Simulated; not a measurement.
```
Sr Ti O
1.0
     3.89112   -3.89112    0.00000
     0.00000    0.00000    7.78224
    -3.89112   -3.89112    0.00000
Sr Ti O
4 4 12
Direct
  0.00000 0.75000 0.00000
  0.50000 0.25000 0.50000
  0.50000 0.75000 0.50000
  0.00000 0.25000 0.00000
  0.00000 0.50000 0.50000
  0.50000 0.00000 0.00000
  0.50000 0.50000 0.00000
  0.00000 0.00000 0.50000
  0.75000 0.50886 0.75000
  0.25000 0.00886 0.25000
  0.75000 0.99114 0.75000
  0.25000 0.49114 0.25000
  0.25000 0.99114 0.75000
  0.75000 0.49114 0.25000
  0.25000 0.50886 0.75000
  0.75000 0.00886 0.25000
  0.50000 0.75000 0.01772
  0.00000 0.25000 0.51772
  0.00000 0.75000 0.48228
  0.50000 0.25000 0.98228
```

Space group Imma; computed without spin polarisation.

Computed with DFT PBEsol, scalar-relativistic, plane waves, PAW.

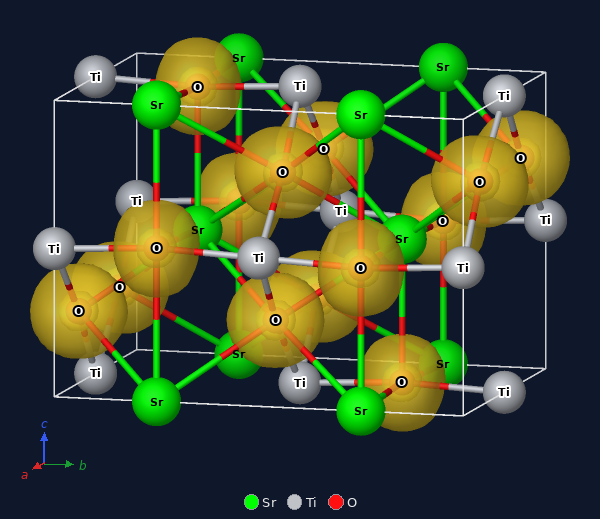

SrTiO$_{3}$. Isosurface of the electron localisation function at 0.7 (yellow), seen slightly off an axis. Core shells and regions of very low density are left out. Sticks mark near contacts.

Core electrons are frozen (PAW), and the valence fields are smoothed inside the atomic spheres.

Q: Identify the bonds, lone pairs and shells in this picture.

A: The ELF exceeds this value in twelve regions wrapped around O (the valence shell of each), counted in one cell of 20 atoms. Any copies at cell faces, edges or corners count once.

Values along some short contacts:
Ti–O (1.95 Å): the ELF peaks at about 0.80 in the valence shell of O, 0.6 Å from its nucleus, and is about 0.20 at the midpoint; no localised pair shows between them. Sr–O (2.65 Å): the ELF is about 0.05 at the midpoint: a largely ionic contact.

Q: Does the calculation make it a metal, or give it a gap?

A: It is gapped, with a Kohn–Sham gap of 1.9 eV on the k-point mesh, an upper bound to the gap of this method.

The PBEsol single point behind this (10 atoms in its input) took 12 s on 2 threads of Arm Neoverse V1, with a peak memory of 0.53 GiB. The command was `dft run input.yaml --threads 2 --pin off --max-ram 5120MiB --backend cpu --events-out ev --progress --plain --runs-dir out`. The host was shared, so the time is rough. The program was a development build.
